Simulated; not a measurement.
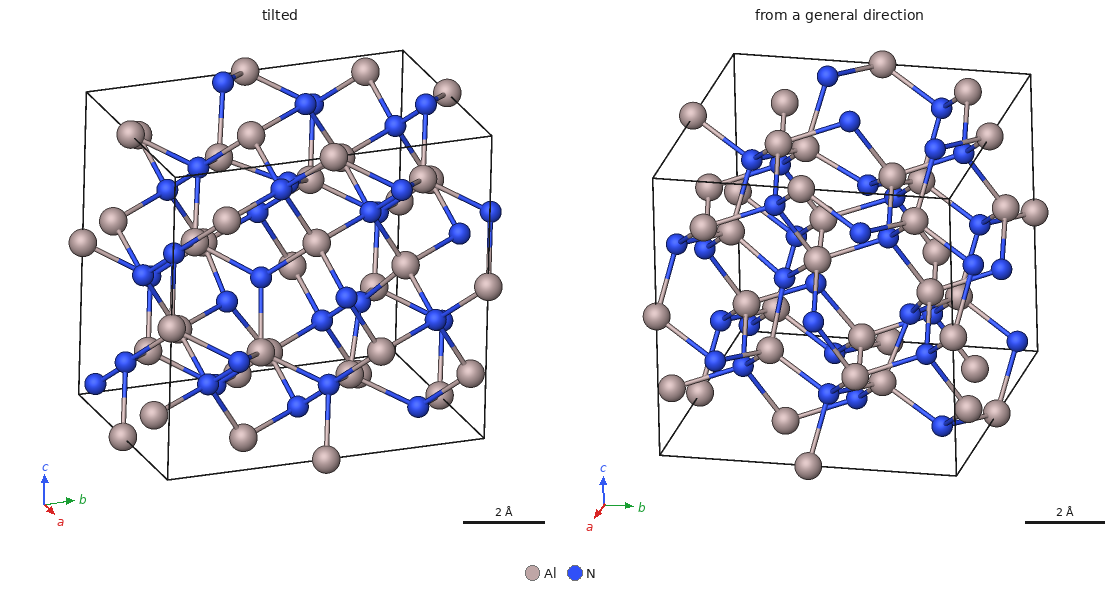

Crystal structure, ball-and-stick style, seen slightly off an axis and from a general direction. The supercell is drawn as a box. The host is AlN, in a cell of 48 sites, and the cell is neutral.

### What imperfection does the supercell contain?

An aluminium vacancy. Around the empty site lie four N at about 2.1 Å.

Run with an electronic-structure code, DFT PBE, scalar-relativistic, plane waves, PAW and these settings: a basis cut at 420 eV, a 2×2×2 grid in reciprocal space, Gaussian smearing of 0.01 eV, collinear spins.

### Does the cell have a net magnetic moment?

Yes, 3.0 μB in the cell.

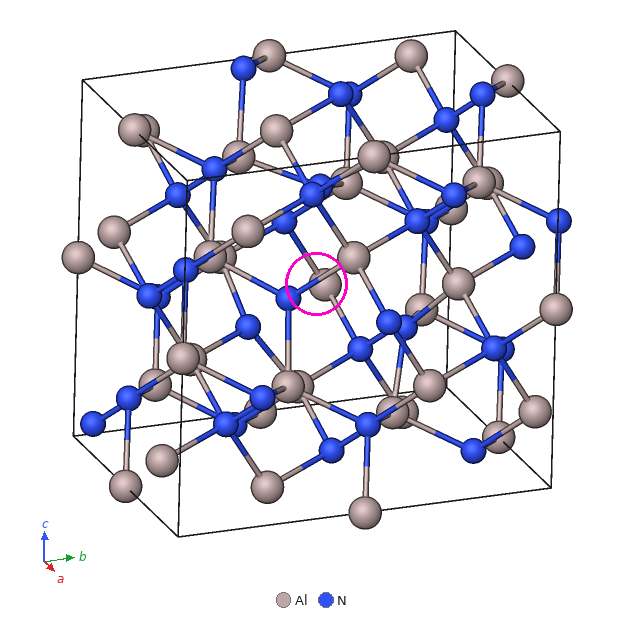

The same cell with a ring at the defect's site.

The atoms were relaxed in the host's cell with the program, DFT PBE, scalar-relativistic, plane waves, PAW.

Run time: a run of the PBE relaxation behind this (47 atoms in its input) took 27 s (wall time) on 4 threads of Arm Neoverse V2, with a peak memory of 1.6 GiB. The machine was shared, so the time is rough. The program was a development build.
